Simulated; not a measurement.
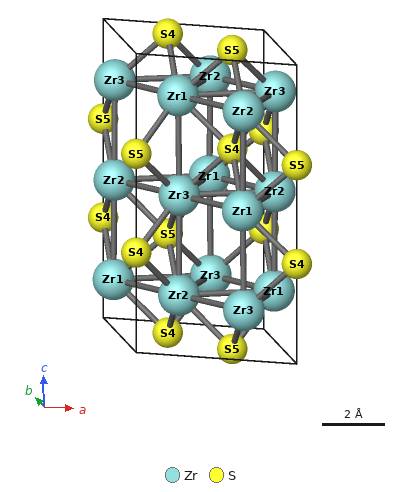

Figure 1. The input geometry of run A (ball-and-stick view of the cell 3 times as large as that of the calculation, set on its symmetry axes, seen slightly off an axis; atoms are numbered from 1 in the order of the input). An atom can appear more than once, as a periodic image. Near neighbours in the periodic cell (some may lie outside the picture): Zr has 4 S at 2.47 to 2.48 Å and 8 Zr at 3.15 to 3.31 Å; S has 6 Zr at 2.47 to 2.48 Å.

## What a change does: single-point calculation on Zr$_{3}$S$_{2}$

System: Zr$_{3}$S$_{2}$ (R32, 5 atoms in the cell).
Method of run A: DFT PBE, scalar-relativistic, plane waves, PAW, no spin polarisation.

The structure derives from a Materials Project entry. Text and figures count atoms from 1; the logs count them from 0 in places.

## The input, run A
```yaml
crystal:
  lattice:
    - [2.7504512434, 1.5879737658, 3.3063555001]
    - [-2.7504512434, 1.5879737658, 3.3063555001]
    - [0.0, -3.1759475315, 3.3063555001]
  atoms:
    - { symbol: Zr, position: [0.1621066357, 0.8378933643, 0.5] }
    - { symbol: Zr, position: [0.5, 0.1621066357, 0.8378933643] }
    - { symbol: Zr, position: [0.8378933643, 0.5, 0.1621066357] }
    - { symbol: S, position: [0.3347765468, 0.3347765468, 0.3347765468] }
    - { symbol: S, position: [0.6652234532, 0.6652234532, 0.6652234532] }
basis:
  ecutwfc: 420
kpoints:
  mp_grid: { grid: [12, 12, 12] }
hamiltonian:
  xc: pbe
scf:
  occupations: { method: gaussian, width: 0.15 }
output:
  forces: true
  stress: true
  eigenvalues: true
```

Launched with:
```bash
dft run input.yaml --threads 2 --pin off --max-ram 5120MiB --backend cpu --events-out ev --progress --plain --runs-dir out
```

Hardware: 2 threads of Arm Neoverse V1, 24 GiB of memory available, shared host.

## Output, shortened to warnings, some set-up lines, iterations and results (run A)
```
Basis set: ecut = 420 eV, 1673 PW (Γ), exchange–correlation on 64×64×64 points (8 copies of the dense FFT grid, shifted against one another)
Symmetry: 6 space group operations
k-points: 189 of 1728 (time reversal used)
Initial density: superposition of atomic densities (neutral atoms: chi_scale 0, normalization atom), corrected by the library's trained network
[...]
SCF iter   1: F=—  HF=-14360.110132 eV  |F-HF|=—  |Δ(HF+E_count)|=         —  Δρ=7.00e-3  dr2=4.49e-2  ethr=1.77e-3  ⟨swp⟩=5.3  Hψ=23306  notcnv=0
SCF iter   2: F=—  HF=-14360.101188 eV  |F-HF|=—  |Δ(HF+E_count)|=   8.94e-3  Δρ=3.99e-3  dr2=1.37e-2  ethr=9.35e-5  ⟨swp⟩=1.0  Hψ=7012  notcnv=0
SCF iter   3: F=—  HF=-14360.100680 eV  |F-HF|=—  |Δ(HF+E_count)|=   5.08e-4  Δρ=7.56e-4  dr2=5.26e-4  ethr=2.85e-5  ⟨swp⟩=2.0  Hψ=7752  notcnv=0
SCF iter   4: F=—  HF=-14360.100717 eV  |F-HF|=—  |Δ(HF+E_count)|=   3.68e-5  Δρ=1.70e-4  dr2=3.10e-5  ethr=1.10e-6  ⟨swp⟩=2.7  Hψ=9296  notcnv=0
SCF iter   5: F=—  HF=-14360.100678 eV  |F-HF|=—  |Δ(HF+E_count)|=   3.93e-5  Δρ=3.48e-5  dr2=1.46e-6  ethr=6.46e-8  ⟨swp⟩=2.0  Hψ=7405  notcnv=0
SCF iter   6: F=—  HF=-14360.100677 eV  |F-HF|=—  |Δ(HF+E_count)|=   1.70e-7  Δρ=8.12e-6  dr2=1.09e-7  ethr=3.04e-9  ⟨swp⟩=2.3  Hψ=8492  notcnv=0
SCF iter   7: F=-14360.100677 eV  HF=-14360.100677 eV  |F-HF|=1.86e-9  |Δ(HF+E_count)|=   2.21e-8  Δρ=2.02e-6  dr2=4.80e-9  ethr=2.08e-10  ⟨swp⟩=4.3  Hψ=17852  notcnv=0
SCF 1 converged in 7 iterations: F = -14360.100677 eV  dr2 = 4.80e-9
SCF converged after 7 iterations
Free energy (F): -14360.100677 eV
Harris-Foulkes:  -14360.100677 eV  (|F-HF|=1.86e-9)
Internal energy: -14360.074347 eV  (E = F + TS)
E sigma→0 (E₀):  -14360.087512 eV
Entropy (-TS):   -0.026331 eV (-5.266 meV/atom)
Fermi energy:    15.380024 eV
--- Per-component energies (eV) ---
  E_band       = -168.785716
  E_kinetic    = 1246.167990
  E_local      = -2008.009884  (includes V_loc(G=0)·N_el)
  E_nonlocal   = 296.592159
  E_hartree    = 656.747325
  E_xc         = -691.612412
  E_vxc        = -764.631906  (∫ρ·V_xc dr)
  E_paw        = -10064.141626  (= ΣΔE_a)
  E_vpaw       = -252.400589  (= ΣTr[D̂ρ^β])
  E_aug_tail   = 0.000077  (compensation charges beyond the density's cutoff)
  E_ewald      = -3795.817976
  E_smearing   = -0.026331  (= −TS)
  E_closure    = -0.000000  (closes the sum)
  Σ components = -14360.100677   (vs F -14360.100677, Δ=0.00e0)
--- Forces (eV/Å), atoms counted from 1 ---
  atom   1  Zr    -0.54340237    -0.00000000     0.00000000
  atom   2  Zr     0.27170118    -0.47060025     0.00000000
  atom   3  Zr     0.27170118     0.47060025    -0.00000000
  atom   4  S      0.00000000     0.00000000     0.06963998
  atom   5  S     -0.00000000    -0.00000000    -0.06963998
  max |Σ_I F_I| component: 8.33e-17 eV/Å
--- Stress (GPa, compression-positive) ---
       24.746063       0.000000       0.000000
        0.000000      24.746063       0.000000
        0.000000       0.000000      27.127447
  P = ⅓ Tr σ = 25.5399 GPa (255.399 kbar)
```

For run B the input was changed thus:
```diff
-    - [2.7504512434, 1.5879737658, 3.3063555001]
-    - [-2.7504512434, 1.5879737658, 3.3063555001]
-    - [0.0, -3.1759475315, 3.3063555001]
+    - [2.7504512434, 1.5879737658, 3.5673835659]
+    - [-2.7504512434, 1.5879737658, 3.5673835659]
+    - [0.0, -3.1759475315, 3.5673835659]
```

What does this change do to the results?

With the same functional and potentials, run B lies 129.9 meV per atom lower. The pressure goes from 25.54 to 10.53 GPa. The largest force goes from 0.543 to 0.292 eV/Å. The volume per atom goes from 17.33 to 18.70 Å³. The number of SCF iterations is the same. The plane waves at Γ go from 1673 to 1781.

## Output, shortened to warnings, some set-up lines, iterations and results (run B)
```
Basis set: ecut = 420 eV, 1781 PW (Γ), exchange–correlation on 64×64×64 points (8 copies of the dense FFT grid, shifted against one another)
Symmetry: 6 space group operations
k-points: 189 of 1728 (time reversal used)
Initial density: superposition of atomic densities (neutral atoms: chi_scale 0, normalization atom), corrected by the library's trained network
[...]
SCF iter   1: F=—  HF=-14360.753927 eV  |F-HF|=—  |Δ(HF+E_count)|=         —  Δρ=6.50e-3  dr2=3.33e-2  ethr=1.77e-3  ⟨swp⟩=4.9  Hψ=22414  notcnv=0
SCF iter   2: F=—  HF=-14360.749335 eV  |F-HF|=—  |Δ(HF+E_count)|=   4.59e-3  Δρ=3.80e-3  dr2=1.09e-2  ethr=6.94e-5  ⟨swp⟩=1.0  Hψ=7177  notcnv=0
SCF iter   3: F=—  HF=-14360.750177 eV  |F-HF|=—  |Δ(HF+E_count)|=   8.41e-4  Δρ=7.53e-4  dr2=6.64e-4  ethr=2.27e-5  ⟨swp⟩=2.3  Hψ=7670  notcnv=0
SCF iter   4: F=—  HF=-14360.750205 eV  |F-HF|=—  |Δ(HF+E_count)|=   2.85e-5  Δρ=1.90e-4  dr2=6.06e-5  ethr=1.38e-6  ⟨swp⟩=2.5  Hψ=7202  notcnv=0
SCF iter   5: F=—  HF=-14360.750144 eV  |F-HF|=—  |Δ(HF+E_count)|=   6.13e-5  Δρ=4.28e-5  dr2=3.00e-6  ethr=1.26e-7  ⟨swp⟩=2.0  Hψ=7317  notcnv=0
SCF iter   6: F=—  HF=-14360.750143 eV  |F-HF|=—  |Δ(HF+E_count)|=   4.89e-7  Δρ=1.07e-5  dr2=1.68e-7  ethr=6.24e-9  ⟨swp⟩=2.7  Hψ=8609  notcnv=0
SCF iter   7: F=-14360.750143 eV  HF=-14360.750143 eV  |F-HF|=8.48e-10  |Δ(HF+E_count)|=   8.17e-9  Δρ=2.50e-6  dr2=7.87e-9  ethr=2.08e-10  ⟨swp⟩=4.6  Hψ=18548  notcnv=0
SCF 1 converged in 7 iterations: F = -14360.750143 eV  dr2 = 7.87e-9
SCF converged after 7 iterations
Free energy (F): -14360.750143 eV
Harris-Foulkes:  -14360.750143 eV  (|F-HF|=8.48e-10)
Internal energy: -14360.724593 eV  (E = F + TS)
E sigma→0 (E₀):  -14360.737368 eV
Entropy (-TS):   -0.025550 eV (-5.110 meV/atom)
Fermi energy:    14.081878 eV
--- Per-component energies (eV) ---
  E_band       = -229.428215
  E_kinetic    = 1231.664463
  E_local      = -2128.437562  (includes V_loc(G=0)·N_el)
  E_nonlocal   = 296.174273
  E_hartree    = 690.438479
  E_xc         = -686.721943
  E_vxc        = -758.060203  (∫ρ·V_xc dr)
  E_paw        = -10063.398693  (= ΣΔE_a)
  E_vpaw       = -251.648613  (= ΣTr[D̂ρ^β])
  E_aug_tail   = 0.000080  (compensation charges beyond the density's cutoff)
  E_ewald      = -3700.443690
  E_smearing   = -0.025550  (= −TS)
  E_closure    = -0.000000  (closes the sum)
  Σ components = -14360.750143   (vs F -14360.750143, Δ=0.00e0)
--- Forces (eV/Å), atoms counted from 1 ---
  atom   1  Zr    -0.29218799    -0.00000000    -0.00000000
  atom   2  Zr     0.14609399    -0.25304222     0.00000000
  atom   3  Zr     0.14609399     0.25304222    -0.00000000
  atom   4  S      0.00000000    -0.00000000    -0.02490628
  atom   5  S      0.00000000     0.00000000     0.02490628
  max |Σ_I F_I| component: 2.96e-16 eV/Å
--- Stress (GPa, compression-positive) ---
       13.386346       0.000000      -0.000000
        0.000000      13.386346      -0.000000
       -0.000000      -0.000000       4.806161
  P = ⅓ Tr σ = 10.5263 GPa (105.263 kbar)
```

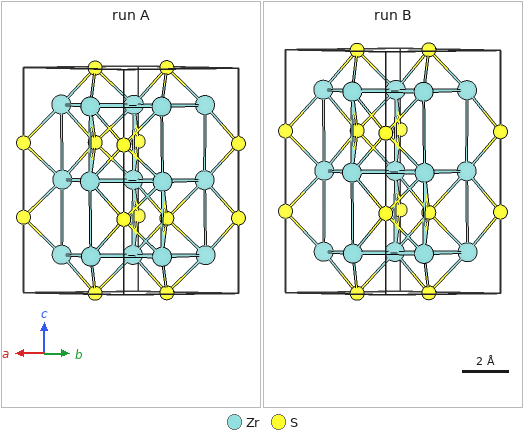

Figure 2. The two input geometries at one scale (ball-and-stick view of the cell 3 times as large as that of the calculation, set on its symmetry axes, seen at an oblique angle). The atoms keep their places relative to the cell (all moves are under 0.005 Å). The drawn cell changes as follows: a = b stay at 5.501 Å, c 9.919 → 10.702 Å (+7.9 %); the volume changes by +7.9 %. Among the contacts that change: Zr–Zr 3.307 → 3.568 Å, S–Zr 2.469 → 2.560 Å.

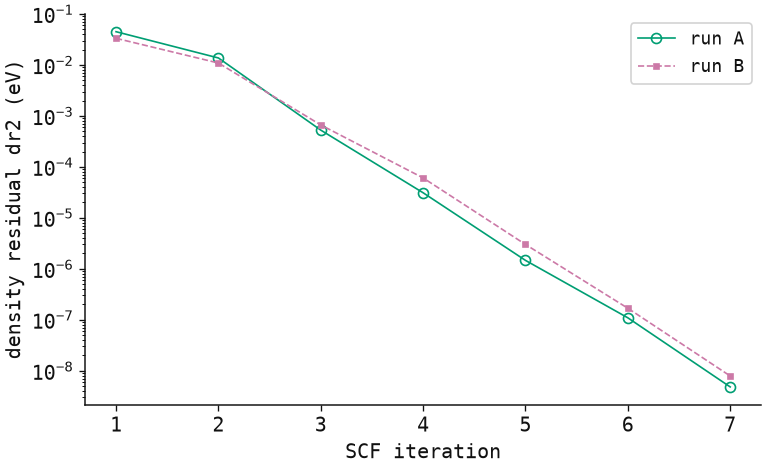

Figure 3. Convergence of the two runs: density residual dr2 against the SCF iteration. Run A takes 7 iterations in all, and run B takes 7.

## The two runs side by side

| quantity | run A | run B |
| --- | --- | --- |
| outcome | converged | converged |
| free energy per atom (eV) | −2872.0201 | −2872.1500 |
| energy per atom, smearing taken to zero (eV) | −2872.0175 | −2872.1475 |
| gap on the mesh (eV) | 0.00 | 0.00 |
| pressure (GPa) | 25.54 | 10.53 |
| volume per atom (Å³) | 17.33 | 18.70 |
| largest force (eV/Å) | 0.543 | 0.292 |
| SCF iterations | 7 | 7 |
| irreducible k-points | 189 | 189 |
| plane waves at Γ | 1673 | 1781 |
| wall time (shared host) | 20 s | 21 s |

For run A: The cell is under a pressure of 26 GPa at this level, so it is not at its volume of zero pressure.
